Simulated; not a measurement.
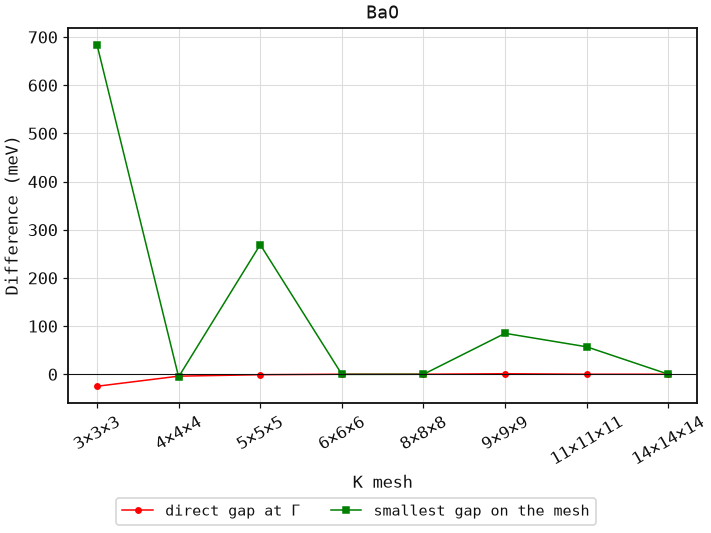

Gaps of BaO, space group P1 (No. 1), 2 atoms in the cell, atoms moved at random, drawn with an rms of 0.05 Å (a = 3.89 Å, b = 3.89 Å, c = 3.89 Å, α = 60.00°, β = 60.00°, γ = 60.00°) as the k mesh is raised, all else fixed. The plot shows differences from the last run, and for the smallest gap from the finest mesh that holds both band edges. The cell is at 5 GPa in PBE. Method: PBE, JTH PAW, no spin polarisation, no spin-orbit coupling, 1380 eV cutoff, Fermi-Dirac smearing of 0.05 eV.

Q: Which k mesh is enough for 10 meV?

A: The direct gap at Γ starts −25 meV from the last run and stays within 10 meV of it from 4×4×4 on. The smallest gap needs the band edges (X) on the mesh. The meshes that have them give 1.927 eV (4×4×4), 1.932 eV (6×6×6), 1.933 eV (8×8×8) and 1.933 eV (14×14×14), the last being the best value; the others give 2.617 eV (3×3×3), 2.202 eV (5×5×5), 2.018 eV (9×9×9) and 1.990 eV (11×11×11).

| k mesh | direct gap at Γ (eV) | smallest gap on the mesh (eV) |
| --- | --- | --- |
| 3×3×3 | 4.029 | 2.617 |
| 4×4×4 | 4.050 | 1.927 |
| 5×5×5 | 4.053 | 2.202 |
| 6×6×6 | 4.054 | 1.932 |
| 8×8×8 | 4.054 | 1.933 |
| 9×9×9 | 4.055 | 2.018 |
| 11×11×11 | 4.054 | 1.990 |
| 14×14×14 | 4.054 | 1.933 |

This barium file gives pressures and gaps apart from those of other sets. Spin-orbit coupling is left out, which matters for Ba. LDA, GGA and most meta-GGA functionals understate gaps.

Timing: 8 timed runs behind this took 1.5 s to 2 min of wall time each (median 15 s), on 2 threads of Arm Neoverse V2. Launch command: `dft run input.yaml --threads 2 --pin off --max-ram 5632MiB --backend cpu --events-out ev --progress --plain --runs-dir out`. The hosts were shared, and the program was a development build.
